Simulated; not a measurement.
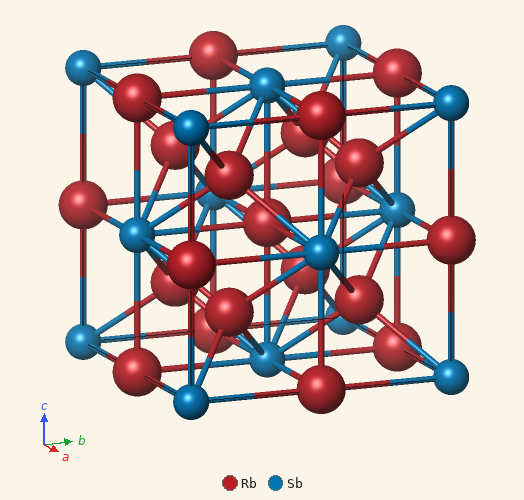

Ball-and-stick representation of a periodic structure, projected slightly off an axis. The wireframe shows the conventional unit cell.

Give a description of the structure.

- The structure is one of Rb3Sb.
- The atoms follow space group Fm-3m (No. 225); the Bravais lattice is face-centred cubic.
- Type of structure: D0₃ (BiF₃ or Fe₃Al type).
- Counting shared atoms by their share gives 12 Rb, 4 Sb, or 16 atoms.
- Sb bonds to 14 Rb.
- The bonds build a three-dimensional framework.

The starting point was a structure listed in the Materials Project, with elements exchanged, so it need not be a known form of the compound. The cell was then strained or its atoms displaced on purpose. A calculation with the program used it as input.

Run time: the PBE single point behind this (4 atoms in its input) took 8.3 s on one thread (processor not recorded). The program was a development build.
